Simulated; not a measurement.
Program: an electronic-structure code.

```
crystal:
  lattice:
    - [1.6022198417, 0.9250420569, 5.1329417806]
    - [-1.6022198417, 0.9250420569, 5.1329417806]
    - [0.0, -1.8500841138, 5.1329417806]
  atoms:
    - { symbol: Co, position: [0.99948773, 0.99948773, 0.99948773], spin: -2.27 }
    - { symbol: Co, position: [0.49949059, 0.49949059, 0.49949059], spin: 2.27 }
    - { symbol: O, position: [0.37549553, 0.37549553, 0.37549553], spin: -0.16 }
    - { symbol: O, position: [0.8755255, 0.8755255, 0.8755255], spin: 0.16 }
basis:
  ecutwfc: 420
kpoints:
  mp_grid: { grid: [12, 12, 12] }
hamiltonian:
  xc: pbe
scf:
  occupations: { method: gaussian, width: 0.01 }
  max_iter: 12
  convergence: { dr2_threshold: "1e-19 eV" }
output:
  forces: true
  stress: true
  eigenvalues: true
  populations: true
magnetization:
  spin_polarized: true
```

Command:
```bash
dft run input.yaml --threads 1 --pin off --max-ram 2560MiB --backend cpu --events-out ev --progress --plain --runs-dir out
```

- system: CoO (R3m, 4 atoms in the cell)
- method: DFT PBE, scalar-relativistic, plane waves, PAW; cutoff 420 eV, 12×12×12 k-mesh, Gaussian smearing of 0.01 eV, collinear spins

**How does the iteration go?**

Not converged after 12 iterations. The residual is still falling at the last step (down to 6 × 10⁻⁸). The net moment stays at 0.00 μB per cell, though in an unconverged run this needn't be final.

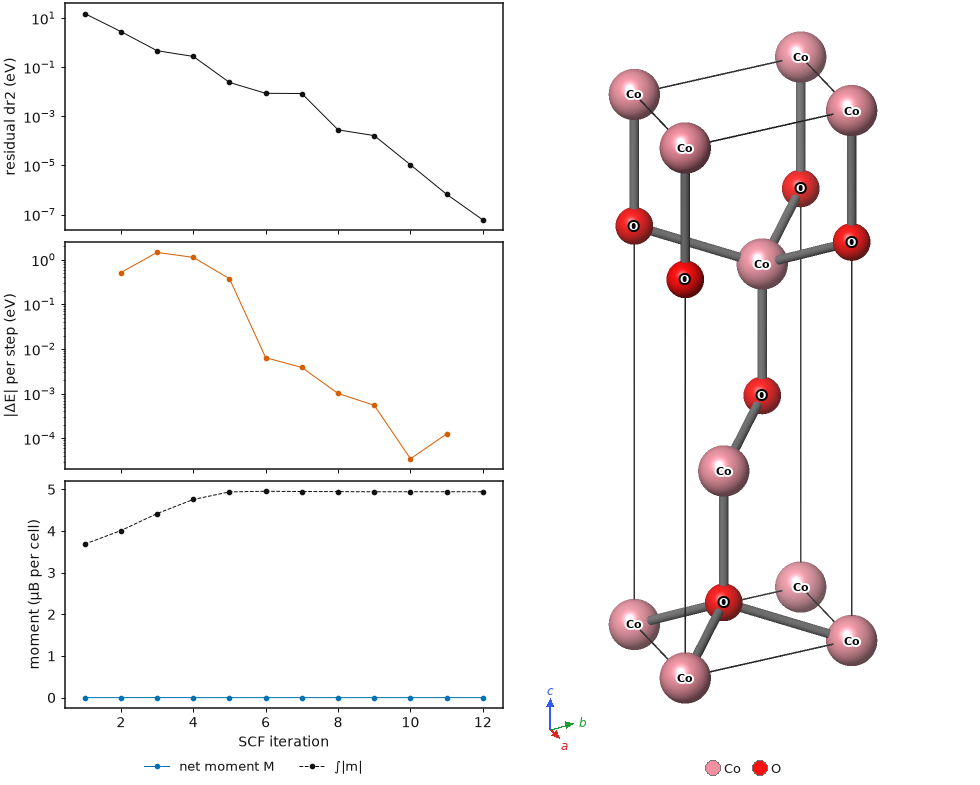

Beside the plot: the structure in its conventional cell.

SCF iterations of a calculation: density residual dr2, step-to-step change of the Harris–Foulkes energy, magnetic moments. Energy differences below 3 × 10⁻⁶ eV aren't drawn. dr2 is the charge part; the magnetisation has a residual of its own.

The PBE single point behind this (4 atoms in its input) lasted 45 s of wall time on one thread of Intel Xeon Platinum 8488C (Sapphire Rapids), with a peak memory of 0.68 GiB. The host was shared, and the program was a development build.
